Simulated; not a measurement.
# Cd (Im-3m): further runs

The runs below take Cd through ladder of functionals, electric field gradients, with BPBE+D3(BJ)-ATM, PBEsol.

Program: an electronic-structure code. These are calculated values, not measurements. Logs are shortened: lines on timing, memory, paths and dates and some standing lists are left out, and cuts for length are marked.

## Step 1: The crystal as given

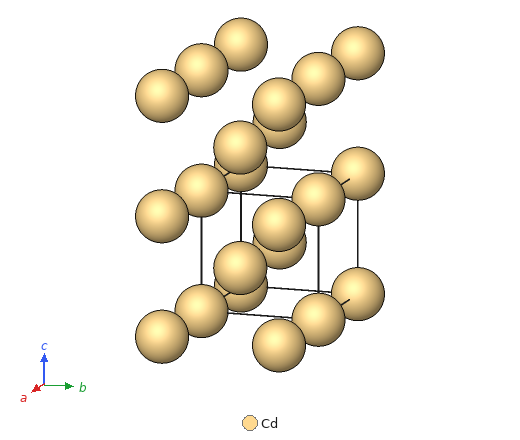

The structure, seen slightly off an axis (cadmium orange).

This isn't the form of Cd at room conditions, which is hcp.

## Step 2: Ladder of functionals, BPBE+D3(BJ)-ATM

File input.yaml:

```yaml
crystal:
  lattice:
    - [-1.784322, 1.784322, 1.784322]
    - [1.784322, -1.784322, 1.784322]
    - [1.784322, 1.784322, -1.784322]
  atoms:
    - { symbol: Cd, position: [0.0, 0.0, 0.0] }
hamiltonian:
  xc: { exchange: b88, correlation: pbe }
  pseudopotentials: { kind: paw, accuracy: standard }
  dispersion: d3bjatm
kpoints:
  mp_grid: { grid: [10, 10, 10] }
scf:
  occupations: { method: fermi_dirac, width: 0.15 }
output:
  forces: true
  stress: true
  eigenvalues: true
  xc_energy_on_converged_density: [lda, pbe, pbesol, rpbe, revpbe, blyp, r2scan]
```

Potentials or basis: SSSP efficiency PAW.

Launch:

```bash
dft run input.yaml --threads 1 --pin off --max-ram 2560MiB --backend cpu --events-out ev --progress --plain --runs-dir out
```

Standard output:

```text
Warning: the engine holds no damping parameters fitted to this dispersion correction and functional, so the run takes those fitted to blyp (hamiltonian.dispersion, under Limitations)
Warning: RAYON_NUM_THREADS=1 ignored (pool sized by the plan → 1); use --threads N
Engine: dft, x86_64-unknown-linux-gnu
Pseudopotentials: kind: paw
Pseudopotential: Cd, paw, valence charge 20, recommended cutoff 1360.569312 eV (normal), Cd.paw
Functional definition: unnamed
  exchange = b88_x
  correlation = pbe_c
Crystal: 1 atoms, lattice volume = 22.724 Å³
Basis set: ecut = 1360.569312 eV, 2587 PW (Γ), exchange–correlation on 120×120×120 points (8 copies of the dense FFT grid, shifted against one another)
Bands: 14, of which v1, the nominal top of the filled ones, is band 10 counted from 1 (9 counted from 0)
Symmetry: 48 space group operations
Space group: Im-3m (ITA 229), of the structure as read, at distance tolerance 2.8e-5 Å
k-points: 47 of 1000
Non-local potential: Cd, projectors of the file, l = 0: 2, l = 1: 2, l = 2: 2
PAW form: compensated (Kresse and Joubert's): semilocal exchange-correlation on the pseudo side sees the compensation charge
PAW frozen core: Cd, regenerated for the run's functional, and the local potential with it (the file was generated under x = pbe(κ = 0.804, μ = 0.2195149727645171), c = pbe(β = 0.06672455060314922))
PAW one-centre angular grid: Cd, 590 points (default); XC on 64 Gauss nodes
Initial density: superposition of atomic densities (chi_scale 0.1, normalization cell)
Initial wavefunctions: pseudopotential atomic-orbital guess
Functional: x = b88, c = pbe(β = 0.06672455060314922)
Listed functional: x = slater, c = lda
Listed functional: x = pbe(κ = 0.804, μ = 0.2195149727645171), c = pbe(β = 0.06672455060314922)
Listed functional: x = pbesol(κ = 0.804, μ = 0.12345679012345678), c = pbesol(β = 0.046)
Listed functional: x = rpbe, c = pbe(β = 0.06672455060314922)
Listed functional: x = revpbe(κ = 1.245, μ = 0.2195149727645171), c = pbe(β = 0.06672455060314922)
Listed functional: x = b88, c = lyp
Listed functional: x = r2scan, c = r2scan; τ floored in thin density (d = 2e-4 eV/Å³)
SCF iter   1: F=—  HF=-8266.888526 eV  |F-HF|=—  |Δ(HF+E_count)|=         —  Δρ=2.25e-2  dr2=1.52e-1  ethr=3.10e-3  ⟨swp⟩=5.7  Hψ=3994  notcnv=0
preconditioner: auto → Kerker (q_TF=auto, 2.671 Å⁻¹)  [metal: Δε(μ)=0.380 eV  Ē_g=15.924 eV  σ=0.150 eV  W_gap=0.45  n_scr=12 (ndim 8)  ℏωp=27.0 eV  f_vac=0.000  D(μ)=0.40/eV (n_scr^D=0)]
SCF iter   2: F=—  HF=-8266.858410 eV  |F-HF|=—  |Δ(HF+E_count)|=   3.01e-2  Δρ=1.32e-2  dr2=4.49e-2  ethr=7.58e-4  ⟨swp⟩=1.2  Hψ=1049  notcnv=0
SCF iter   3: F=—  HF=-8266.850827 eV  |F-HF|=—  |Δ(HF+E_count)|=   7.58e-3  Δρ=4.27e-3  dr2=5.09e-3  ethr=2.24e-4  ⟨swp⟩=2.0  Hψ=948  notcnv=0
SCF iter   4: F=—  HF=-8266.850646 eV  |F-HF|=—  |Δ(HF+E_count)|=   1.81e-4  Δρ=8.94e-4  dr2=8.90e-5  ethr=2.55e-5  ⟨swp⟩=2.2  Hψ=935  notcnv=0
SCF iter   5: F=—  HF=-8266.850767 eV  |F-HF|=—  |Δ(HF+E_count)|=   1.21e-4  Δρ=1.59e-4  dr2=3.46e-6  ethr=4.45e-7  ⟨swp⟩=3.0  Hψ=1493  notcnv=0
SCF iter   6: F=—  HF=-8266.850769 eV  |F-HF|=—  |Δ(HF+E_count)|=   1.87e-6  Δρ=4.50e-5  dr2=2.32e-7  ethr=1.73e-8  ⟨swp⟩=2.2  Hψ=1113  notcnv=0
SCF iter   7: F=-8266.850769 eV  HF=-8266.850769 eV  |F-HF|=1.24e-9  |Δ(HF+E_count)|=   2.13e-8  Δρ=4.72e-6  dr2=1.86e-9  ethr=5.00e-10  ⟨swp⟩=9.6  Hψ=4186  notcnv=0
SCF 1 converged in 7 iterations: F = -8266.850769 eV  dr2 = 1.86e-9
SCF converged after 7 iterations
Free energy (F): -8266.850769 eV
Harris-Foulkes:  -8266.850769 eV  (|F-HF|=1.24e-9)
Internal energy: -8266.822621 eV  (E = F + TS)
E sigma→0 (E₀):  -8266.836695 eV
Entropy (-TS):   -0.028148 eV (-28.148 meV/atom)
Fermi energy:    13.959951 eV
--- Per-component energies (eV) ---
  E_band       = -408.320744
  E_kinetic    = 1481.987194
  E_local      = -4318.002105  (includes V_loc(G=0)·N_el)
  E_nonlocal   = 363.750434
  E_hartree    = 1331.391772
  E_xc         = -468.797913
  E_vxc        = -557.586499  (∫ρ·V_xc dr)
  E_paw        = -3719.300271  (= ΣΔE_a)
  E_vpaw       = -41.255278  (= ΣTr[D̂ρ^β])
  E_aug_tail   = 0.000064  (compensation charges beyond the density's cutoff)
  E_ewald      = -2936.895442
  E_disp       = -0.941142  (pairwise vdW)
  E_core_change = -0.015213  (= ΣΔE_core)
  E_smearing   = -0.028148  (= −TS)
  E_closure    = 0.000000  (closes the sum)
  Σ components = -8266.850769   (vs F -8266.850769, Δ=0.00e0)
--- Forces (eV/Å), atoms counted from 1 ---
  atom   1  Cd    -0.00000000     0.00000000    -0.00000000
  max |Σ_I F_I| component: 4.34e-30 eV/Å
--- Stress (GPa, compression-positive) ---
       -5.112531      -0.000000       0.000000
       -0.000000      -5.112531       0.000000
        0.000000       0.000000      -5.112531
  P = ⅓ Tr σ = -5.1125 GPa (-51.125 kbar)
--- E_xc of listed functionals on the converged density (eV per cell; not total energies) ---
  on the closing iteration's output density plus the core of the run's pseudopotentials (for a meta-GGA, its output tau too, plus the cores' where a run under it adds that), as the run's own E_xc is; on PAW an entry holds the one-centre parts besides; self-consistent for {"exchange":"b88","correlation":"pbe","exx":null} alone
  E_xc = -4064.794103  lda
  E_xc = -4200.941734  pbe
  E_xc = -4130.757887  pbesol
  E_xc = -4209.159871  rpbe
  E_xc = -4206.793209  revpbe
  E_xc = -4216.367668  blyp
  E_xc = -4214.699427  r2scan
--- Band table (eV; the first three rows and the last of 47) ---
  k-point 0: bands = ["-89.1436", "-50.1658", "-50.1658", "-50.1658", "4.7108", "4.7108", "4.7108", "5.3112", "5.3112", "5.3418", "28.7271", "28.7271", "28.7271", "29.6301"]
  k-point 1: bands = ["-89.1434", "-50.1687", "-50.1668", "-50.1657", "4.6814", "4.7150", "4.7979", "5.2771", "5.3123", "5.6175", "26.4210", "27.9275", "28.3015", "28.4790"]
  k-point 2: bands = ["-89.1428", "-50.1763", "-50.1698", "-50.1655", "4.6051", "4.6626", "5.0339", "5.2265", "5.3163", "6.4738", "22.5313", "26.1965", "26.2654", "28.0144"]
  k-point 46: bands = ["-89.1392", "-50.1904", "-50.1904", "-50.1904", "4.2634", "4.2634", "5.6182", "5.6182", "5.6182", "17.2479", "17.2479", "17.2479", "19.3224", "21.8281"]
```

Run time: 3.9 s. Hardware: 1 thread of AMD EPYC 7B13 (Zen 3), shared host; peak memory 0.64 GiB.

Results:

```yaml
Free_energy: -8266.8508 eV
Pressure: -5.1 GPa
Band_gap_on_the_k_mesh: none (metal or under the smearing width)
```

Levels at points of the mesh, in eV from the Fermi level:
| k point | band 8 | band 9 | band 10 | band 11 | band 12 | band 13 |
| --- | --- | --- | --- | --- | --- | --- |
| (0.00, 0.00, 0.00) | -8.65 | -8.65 | -8.62 | 14.77 | 14.77 | 14.77 |
| (0.00, 0.00, -0.50) | -8.63 | -8.24 | -2.05 | -1.06 | 8.97 | 9.65 |
| (-0.50, -0.50, -0.50) | -8.34 | -8.34 | 3.29 | 3.29 | 3.29 | 5.36 |

Caveat: the pressure holds a Pulay correction of +0.5 GPa for the finite cutoff; the dispersion damping was fitted for another functional or another form of the correction.

## Step 3: Electric field gradients, PBEsol

File input.yaml:

```yaml
crystal:
  lattice:
    - [-1.784322, 1.784322, 1.784322]
    - [1.784322, -1.784322, 1.784322]
    - [1.784322, 1.784322, -1.784322]
  atoms:
    - { symbol: Cd, position: [0.0, 0.0, 0.0] }
hamiltonian:
  xc: pbesol
  pseudopotentials: { kind: paw, accuracy: standard, xc_functional: pbe }
kpoints:
  mp_grid: { grid: [10, 10, 10] }
scf:
  occupations: { method: methfessel_paxton, width: 0.15 }
output:
  forces: true
  stress: true
  eigenvalues: true
  efg: {}
  write_density: true
  write_potential: true
  elf: true
  volumetric_format: npy
```

Potentials or basis: SSSP efficiency PAW.

Launch:

```bash
dft run input.yaml --threads 1 --pin off --max-ram 2560MiB --backend cpu --events-out ev --progress --plain --runs-dir out
```

Standard output:

```text
Warning: RAYON_NUM_THREADS=1 ignored (pool sized by the plan → 1); use --threads N
Cd: output.efg is read without spin–orbit coupling, which moves field gradients at and beside such atoms by some per cent and up to a factor of two; PAW files take it under magnetization.noncollinear and magnetization.spin_orbit
Engine: dft, x86_64-unknown-linux-gnu
Pseudopotentials: kind: paw
Pseudopotential: Cd, paw, valence charge 20, recommended cutoff 1360.569312 eV (normal), Cd.paw
Functional definition: PBEsol
  exchange = pbesol_x
  correlation = pbesol_c
Crystal: 1 atoms, lattice volume = 22.724 Å³
Basis set: ecut = 1360.569312 eV, 2587 PW (Γ), exchange–correlation on 120×120×120 points (8 copies of the dense FFT grid, shifted against one another)
Bands: 14, of which v1, the nominal top of the filled ones, is band 10 counted from 1 (9 counted from 0)
Symmetry: 48 space group operations
Space group: Im-3m (ITA 229), of the structure as read, at distance tolerance 2.8e-5 Å
k-points: 47 of 1000
Non-local potential: Cd, projectors of the file, l = 0: 2, l = 1: 2, l = 2: 2
PAW form: compensated (Kresse and Joubert's): semilocal exchange-correlation on the pseudo side sees the compensation charge
PAW frozen core: Cd, regenerated for the run's functional, and the local potential with it (the file was generated under x = pbe(κ = 0.804, μ = 0.2195149727645171), c = pbe(β = 0.06672455060314922))
PAW one-centre angular grid: Cd, 590 points (default); XC on 64 Gauss nodes
Initial density: superposition of atomic densities (chi_scale 0.1, normalization cell)
Initial wavefunctions: pseudopotential atomic-orbital guess
Functional: x = pbesol(κ = 0.804, μ = 0.12345679012345678), c = pbesol(β = 0.046)
SCF iter   1: F=—  HF=-8177.011792 eV  |F-HF|=—  |Δ(HF+E_count)|=         —  Δρ=2.95e-2  dr2=2.34e-1  ethr=3.10e-3  ⟨swp⟩=5.7  Hψ=3990  notcnv=0
preconditioner: auto → none  [insulator: Δε(μ)=0.106 eV  Ē_g=15.770 eV  σ=0.150 eV  W_gap=0.52  n_scr=12 (ndim 8)  ℏωp=27.0 eV  f_vac=0.000  D(μ)=0.83/eV (n_scr^D=12)  ε∞_Penn≈3.9]
SCF iter   2: F=—  HF=-8176.948233 eV  |F-HF|=—  |Δ(HF+E_count)|=   6.36e-2  S|Δr|=    0.00e0  Δρ=1.72e-2  dr2=2.59e-2  ethr=1.17e-3  ⟨swp⟩=3.3  Hψ=1607  notcnv=0  defer=3
SCF iter   3: F=—  HF=-8176.941316 eV  |F-HF|=—  |Δ(HF+E_count)|=   6.92e-3  S|Δr|=    0.00e0  Δρ=4.87e-3  dr2=3.71e-3  ethr=1.29e-4  ⟨swp⟩=2.5  Hψ=1248  notcnv=0  defer=3
SCF iter   4: F=—  HF=-8176.940996 eV  |F-HF|=—  |Δ(HF+E_count)|=   3.21e-4  S|Δr|=    0.00e0  Δρ=9.41e-4  dr2=1.36e-4  ethr=1.86e-5  ⟨swp⟩=2.5  Hψ=1022  notcnv=0  defer=3
SCF iter   5: F=—  HF=-8176.941019 eV  |F-HF|=—  |Δ(HF+E_count)|=   2.36e-5  S|Δr|=    0.00e0  Δρ=2.03e-4  dr2=4.12e-6  ethr=6.79e-7  ⟨swp⟩=2.6  Hψ=1092  notcnv=0  defer=3
SCF iter   6: F=—  HF=-8176.941011 eV  |F-HF|=—  |Δ(HF+E_count)|=   8.08e-6  S|Δr|=    0.00e0  Δρ=2.67e-5  dr2=5.41e-8  ethr=5.00e-10  ⟨swp⟩=13.0  Hψ=7076  notcnv=0
SCF iter   7: F=-8176.941011 eV  HF=-8176.941011 eV  |F-HF|=1.36e-10  |Δ(HF+E_count)|=   2.18e-8  S|Δr|=    0.00e0  Δρ=3.76e-6  dr2=3.59e-10  ethr=2.70e-10  ⟨swp⟩=8.9  Hψ=5350  notcnv=0
SCF 1 converged in 7 iterations: F = -8176.941011 eV  dr2 = 3.59e-10
SCF converged after 7 iterations
Stability not checked: this state was not tested for a lower state beside it, because cold or Methfessel-Paxton smearing, or corrected tetrahedra, fill the levels in a way that the test cannot read (fill_not_monotonic; see scf.lower_state_search)
Free energy (F): -8176.941011 eV
Harris-Foulkes:  -8176.941011 eV  (|F-HF|=1.36e-10)
Internal energy: -8176.938498 eV  (E = F + TS)
E sigma→0 (E₀):  -8176.940383 eV
Entropy (-TS):   -0.002513 eV (-2.513 meV/atom)
Fermi energy:    13.864845 eV
--- Per-component energies (eV) ---
  E_band       = -409.085260
  E_kinetic    = 1481.641587
  E_local      = -4316.486971  (includes V_loc(G=0)·N_el)
  E_nonlocal   = 364.728163
  E_hartree    = 1328.508129
  E_xc         = -462.319132
  E_vxc        = -552.169498  (∫ρ·V_xc dr)
  E_paw        = -3636.455796  (= ΣΔE_a)
  E_vpaw       = -43.814203  (= ΣTr[D̂ρ^β])
  E_aug_tail   = 0.000065  (compensation charges beyond the density's cutoff)
  E_ewald      = -2936.895442
  E_core_change = 0.340901  (= ΣΔE_core)
  E_smearing   = -0.002513  (= −TS)
  E_closure    = -0.000000  (closes the sum)
  Σ components = -8176.941011   (vs F -8176.941011, Δ=0.00e0)
--- Forces (eV/Å), atoms counted from 1 ---
  atom   1  Cd    -0.00000000     0.00000000     0.00000000
  max |Σ_I F_I| component: 4.47e-30 eV/Å
--- Stress (GPa, compression-positive) ---
       -2.835665       0.000000       0.000000
       -0.000000      -2.835665       0.000000
        0.000000      -0.000000      -2.835665
  P = ⅓ Tr σ = -2.8357 GPa (-28.357 kbar)
--- PAW observables at the nuclei: V_zz in 10²¹ V/m², potentials from the cell's mean, atoms counted from 1 ---
  atom   1  Cd V_zz =    -0.000000   η = 0.0000   by run symmetry: forbidden
            electrostatic potential = -7686.341529 V   contact ρ = none
--- Band table (eV; the first three rows and the last of 47) ---
  k-point 0: bands = ["-89.0990", "-50.1536", "-50.1536", "-50.1536", "4.6508", "4.6508", "4.6508", "5.1691", "5.2578", "5.2578", "28.5296", "28.5296", "28.5296", "29.4943"]
  k-point 1: bands = ["-89.0987", "-50.1565", "-50.1546", "-50.1535", "4.6209", "4.6535", "4.7386", "5.2208", "5.2590", "5.4487", "26.2519", "27.7481", "28.1602", "28.2869"]
  k-point 2: bands = ["-89.0981", "-50.1642", "-50.1577", "-50.1533", "4.5435", "4.5962", "4.9767", "5.1717", "5.2633", "6.3071", "22.3687", "26.0193", "26.1196", "27.8306"]
  k-point 46: bands = ["-89.0945", "-50.1785", "-50.1785", "-50.1785", "4.1941", "4.1941", "5.5668", "5.5668", "5.5668", "17.0792", "17.0792", "17.0792", "19.1904", "21.6487"]
```

It took 5 s on 1 thread of AMD EPYC 7B13 (Zen 3), shared host; peak memory 0.59 GiB.

Results:

- Free energy: -8176.9410 eV
- Pressure: -2.8 GPa
- Band gap on the k mesh: none (metal or under the smearing width)

Levels at points of the mesh, in eV from the Fermi level:
```tsv
k point	band 8	band 9	band 10	band 11	band 12	band 13
(0.00, 0.00, 0.00)	-8.70	-8.61	-8.61	14.66	14.66	14.66
(0.00, 0.00, -0.50)	-8.58	-8.20	-2.13	-1.10	8.92	9.57
(-0.50, -0.50, -0.50)	-8.30	-8.30	3.21	3.21	3.21	5.33
```

Axes a, b and c in the maps are those of the conventional cell.

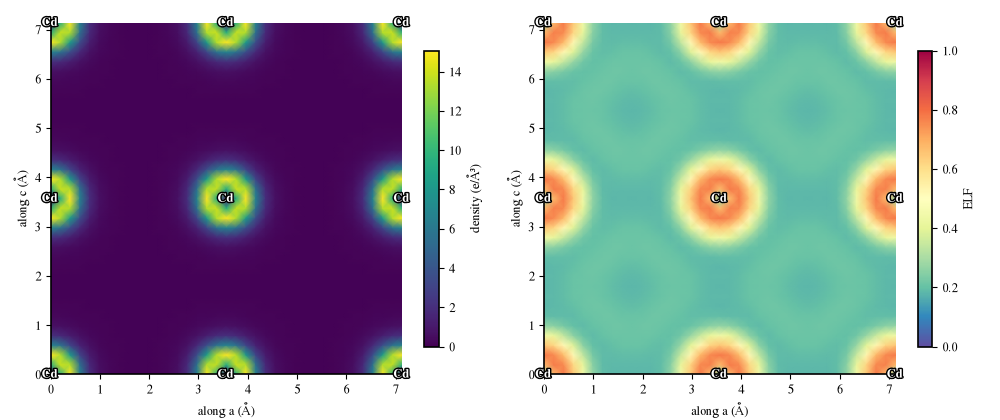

Density (left) and ELF (right) in the ac plane at y = 0.000 (fractional), which holds Cd. Only atoms in the plane are labelled. Both are smooth PAW fields of the valence electrons: close to the nuclei they are not physical.

Caveat: the pressure holds a Pulay correction of +0.5 GPa for the finite cutoff.

[end of part 1 of 2]
